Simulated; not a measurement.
```
Cu Pd
1.0
     3.01479    0.00000    0.00000
     0.00000    3.01479    0.00000
     0.00000    0.00000    3.01479
Cu Pd
1 1
Direct
  0.00000 0.00000 0.00000
  0.50000 0.50000 0.50000
```

Space group Pm-3m; computed without spin polarisation.

Level of theory: DFT PBE, scalar-relativistic, plane waves, PAW.

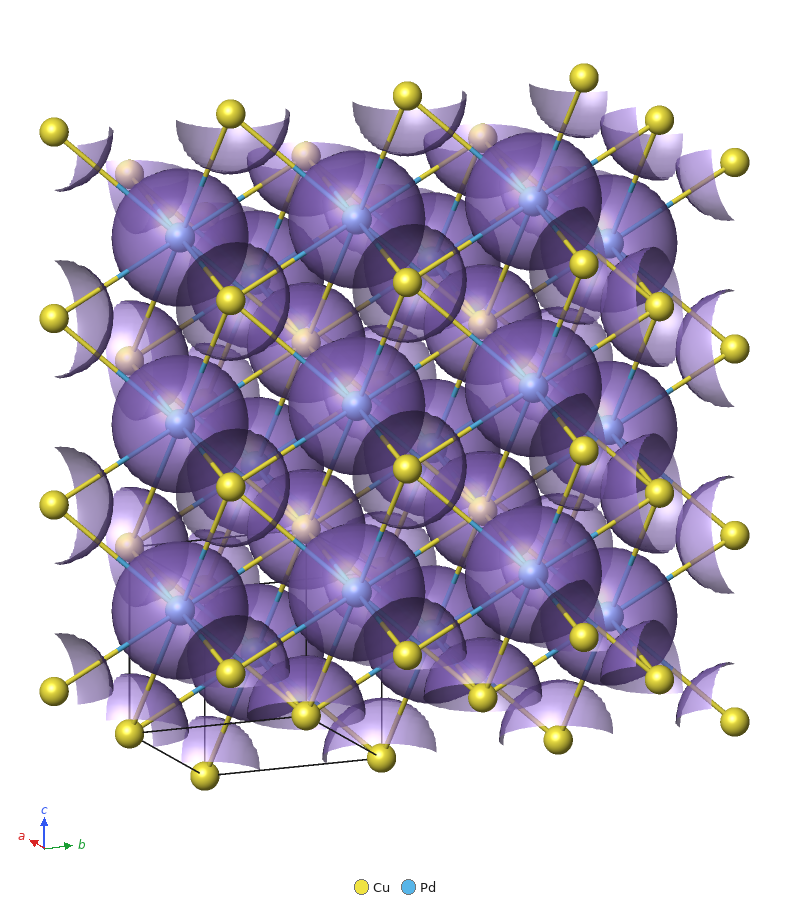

CuPd. Isosurface of the valence pseudo-density at 0.5 e/Å³ (purple), seen at an oblique angle. Sticks mark near contacts.

The density is the valence pseudo-density of a PAW calculation; it isn't the true density close to the nuclei.

What does this surface tell about the bonding?

At this value the density breaks into separate islands; it holds about 85 % of the electrons treated as valence (semicore included). It bridges none of the near contacts. It is pinched off along the sampled Cu–Pd (2.61 Å) contacts. On the grid the lowest density along these lines, outside the cores, is 0.29 e/Å³ (Cu–Pd, 2.61 Å).

Does the calculation give a band gap?

It has no gap at the Fermi level at this level of theory.

Run time: a run of the PBE single point behind this (2 atoms in its input) took 26 s (wall time) on one thread of Arm Neoverse V1. Launch command: `dft run input.yaml --threads 1 --pin off --max-ram 2560MiB --backend cpu --events-out ev --progress --plain --runs-dir out`. The host was shared, and the program was a development build.
